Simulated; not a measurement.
Read the following structure.

```yaml
crystal:
  lattice:
    - [5.67301, 0.00000, 0.00000]
    - [0.00000, 5.67301, 0.00000]
    - [0.00000, 0.00000, 11.20056]
  atoms:
    - { symbol: Zn, position: [0.00000, 0.00000, 0.00000] }
    - { symbol: Zn, position: [0.00000, 0.50000, 0.25000] }
    - { symbol: Ge, position: [0.50000, 0.50000, 0.00000] }
    - { symbol: Ge, position: [0.50000, 0.00000, 0.25000] }
    - { symbol: As, position: [0.25105, 0.25000, 0.12500] }
    - { symbol: As, position: [0.75000, 0.24895, 0.37500] }
    - { symbol: As, position: [0.74895, 0.75000, 0.12500] }
    - { symbol: As, position: [0.25000, 0.75105, 0.37500] }
    - { symbol: Zn, position: [0.50000, 0.50000, 0.50000] }
    - { symbol: Zn, position: [0.50000, 0.00000, 0.75000] }
    - { symbol: Ge, position: [0.00000, 0.00000, 0.50000] }
    - { symbol: Ge, position: [0.00000, 0.50000, 0.75000] }
    - { symbol: As, position: [0.75105, 0.75000, 0.62500] }
    - { symbol: As, position: [0.25000, 0.74895, 0.87500] }
    - { symbol: As, position: [0.24895, 0.25000, 0.62500] }
    - { symbol: As, position: [0.75000, 0.25105, 0.87500] }
```

> What does this file describe?

Chemical formula ZnGeAs2. The symmetry is that of I-42d (No. 122), on a body-centred tetragonal lattice. This arrangement goes by the name chalcopyrite. Counting shared atoms by their share gives 4 Zn, 4 Ge, 8 As, or 16 atoms. The polyhedra are GeAs4 tetrahedra and ZnAs4 tetrahedra; they share corners. Each Zn has four As in a tetrahedral arrangement at 2.45 Å. Ge is coordinated by four As in a tetrahedral arrangement at 2.44 Å. Each As atom has two Zn and two Ge in a tetrahedral arrangement (2.45 Å to Zn, 2.44 Å to Ge) around it. The bonds build a three-dimensional framework.

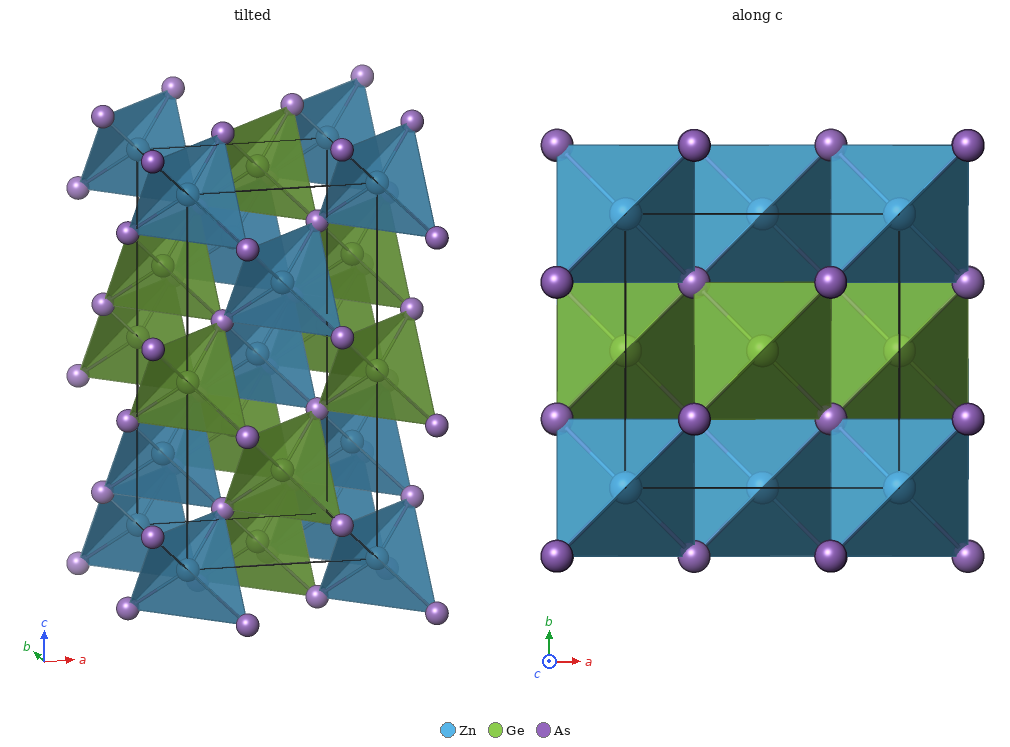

Drawn in the polyhedral manner and seen slightly off an axis and along the c axis. Atoms at the boundary of the conventional unit cell (the box) are drawn once for each face, edge or corner they touch. A few atoms beyond the faces are included.

The model was built from a structure as deposited in the Crystallography Open Database. Earlier steps of the study may have refined or changed the cell and positions. The program was used for an electronic-structure calculation on it.

Time and hardware: the run behind this (8 atoms in its input) needed 8.4 s (wall time) on one NVIDIA H100 GPU, with 2 threads of AMD EPYC 7R13 (Zen 3). The host was shared, so the time is rough. The program was a development build.
